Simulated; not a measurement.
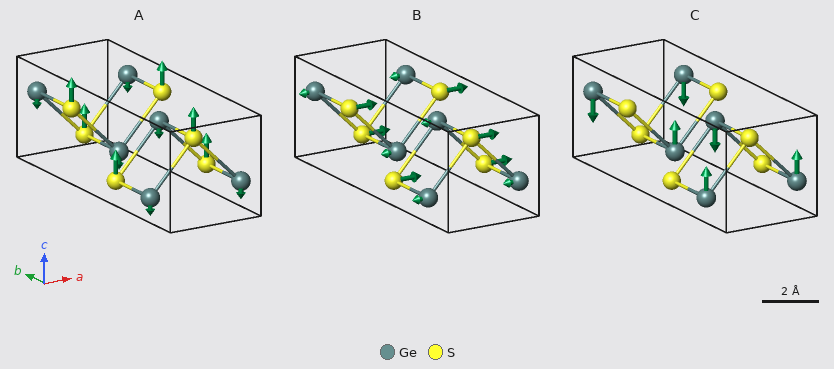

Modes of crystalline GeS, space group Cmcm (No. 63), at the zone centre. The green arrows are the displacements of the atoms (eigenvector over the root of the mass), of arbitrary overall length and sign. A ball-and-stick model of the conventional cell (2 times the calculation's cell), seen from a free direction. Lengths and directions refer to the drawn axes.

Method: DFT PBEsol, scalar-relativistic, plane waves, PAW.

Frequencies are those without the non-analytic (LO–TO) term.

**Which are infrared-active and which Raman-active?**

A is B₁u, infrared-active by symmetry (129i cm⁻¹). B is B₃u, infrared-active by symmetry (113i cm⁻¹). C is B₃g, Raman-active by symmetry (34 cm⁻¹). The crystal has a centre of inversion, so no mode is both.

Cost: the PBEsol phonon run behind this took 5.7 min on 2 threads of Intel Xeon Platinum 8259CL (Skylake/Cascade Lake), with a peak memory of 0.75 GiB. The host was shared with other jobs. The program was a development build.
